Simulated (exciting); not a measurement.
## A series of single points on WB₂

System: WB₂ (3 atoms in the cell).
Method: Kohn-Sham DFT of a periodic cell, PBEsol, all-electron LAPW+lo, shipped species files, no spin polarisation (exciting sodium).

The 6 runs differ only in the geometry, by an even scaling of the cell at fixed fractional positions. The structure derives from an entry of the Crystallography Open Database.

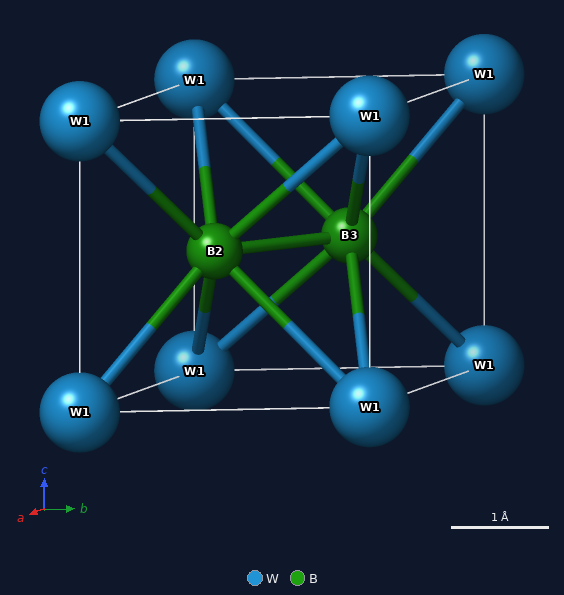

Figure 1. The structure of run 4 (ball-and-stick view of the cell of the calculation, seen slightly off an axis; atoms are numbered from 1 in the order of the input). An atom can appear more than once, as a periodic image.

### Input of run 4
```
<input>
  <title>B2W</title>
  <structure speciespath="./" tshift="false">
    <crystal scale="1">
      <basevect>5.744768520384 0.000000000000 0.000000000000</basevect>
      <basevect>-2.872384260097 4.975115477493 0.000000000000</basevect>
      <basevect>0.000000000000 0.000000000000 5.801835757366</basevect>
    </crystal>
    <species speciesfile="W.xml" rmt="2.3">
      <atom coord="0.000000000000 0.000000000000 0.000000000000"/>
    </species>
    <species speciesfile="B.xml" rmt="1.45">
      <atom coord="0.666666666700 0.333333333300 0.500000000000"/>
      <atom coord="0.333333333300 0.666666666700 0.500000000000"/>
    </species>
  </structure>
  <groundstate do="fromscratch" ngridk="10 10 9" rgkmax="7" gmaxvr="14" lmaxapw="10" lmaxmat="10" lmaxvr="8" xctype="GGA_PBE_SOL" stype="Fermi Dirac" swidth="0.00183747" nempty="16" ValenceRelativity="iora*" epsengy="1e-05" epspot="1e-05" maxscl="60" outputlevel="normal"/>
</input>
```

Command:
```bash
OMP_NUM_THREADS=1 exciting_smp
```

Lattice vectors (Å) and fractional positions of run 4:
```
   3.040001    0.000000    0.000000
  -1.520000    2.632718    0.000000
   0.000000    0.000000    3.070199
W   0.000000  0.000000  0.000000
B   0.666667  0.333333  0.500000
B   0.333333  0.666667  0.500000
```

Run 5 has the same physical settings and fractional positions; its lattice vectors (Å) are:
```
   3.059741    0.000000    0.000000
  -1.529871    2.649814    0.000000
   0.000000    0.000000    3.090136
```

### Results, with one run withheld

| run | volume per atom (Å³) | free energy per atom, from the lowest run given (meV) |
| --- | --- | --- |
| 1 | 7.548 | 187.78 |
| 2 | 7.709 | 131.63 |
| 3 | 8.030 | 51.97 |
| 4 | 8.191 | 26.48 |
| 5 | 8.351 | ? |
| 6 | 8.512 | 0.00 |

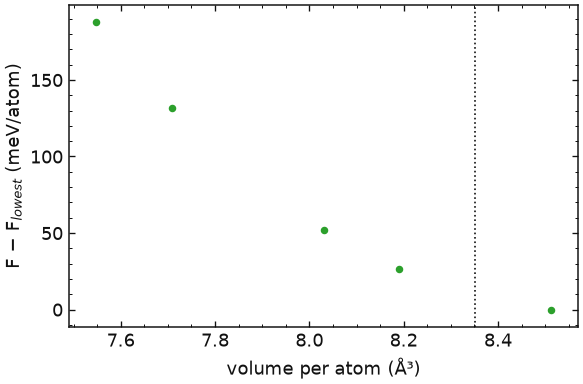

Figure 2. Free energy per atom of the runs given; the dotted line marks run 5.

Fit the runs given and predict run 5.

A cubic polynomial in V^(−2/3) (the Birch–Murnaghan form), fitted to the 5 runs given, misses them by at most 0.04 meV per atom. With x = V^(−2/3) − 0.25030 Å⁻², it reads F = 60.656 + 9707.5 x + 3.7219e+05 x² − 93750 x³ (meV per atom). At run 5 it gives 9.43 meV per atom, and the run itself gives 9.39. The fit has no minimum inside this range.

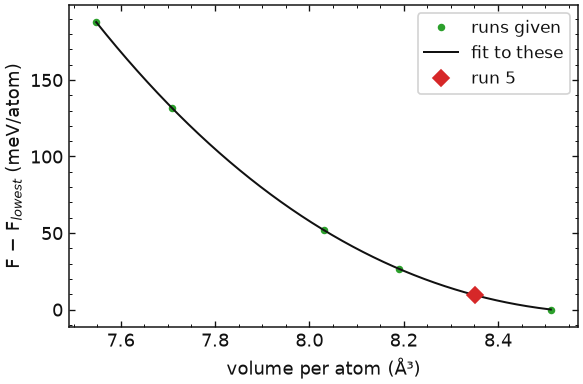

Figure 3. The fit and the withheld run.

### Some lines of the output (run 5)
```
[...]
 DOS at Fermi energy (states/Ha/cell)       :        34.08948238
 Absolute change in total energy   (target) :  0.128057E-04  ( 0.100000E-04)
 Total energy                               :    -16210.87612208
 Fermi energy                               :         0.63535881
 DOS at Fermi energy (states/Ha/cell)       :        34.08948209
 Absolute change in total energy   (target) :  0.159176E-04  ( 0.100000E-04)
 Total energy                               :    -16210.87611611
 DOS at Fermi energy (states/Ha/cell)       :        34.08947679
 Absolute change in total energy   (target) :  0.597274E-05  ( 0.100000E-04)
 Total energy                               :    -16210.87611510
 DOS at Fermi energy (states/Ha/cell)       :        34.08947852
 Absolute change in total energy   (target) :  0.100713E-05  ( 0.100000E-04)
 Total energy                               :    -16210.87611766
 DOS at Fermi energy (states/Ha/cell)       :        34.08948023
```

Notes: Spin–orbit coupling is left out, which matters for W.

Wall time of the runs with 3 atoms in the input: PBEsol equation of state (5 runs), 9.2 to 11 min each; PBEsol single point, 15 min. They ran on one thread of Intel Xeon at 2.5 GHz (Skylake/Cascade Lake). This isn't a like-for-like benchmark. The hosts were shared with other jobs, which can slow a run.
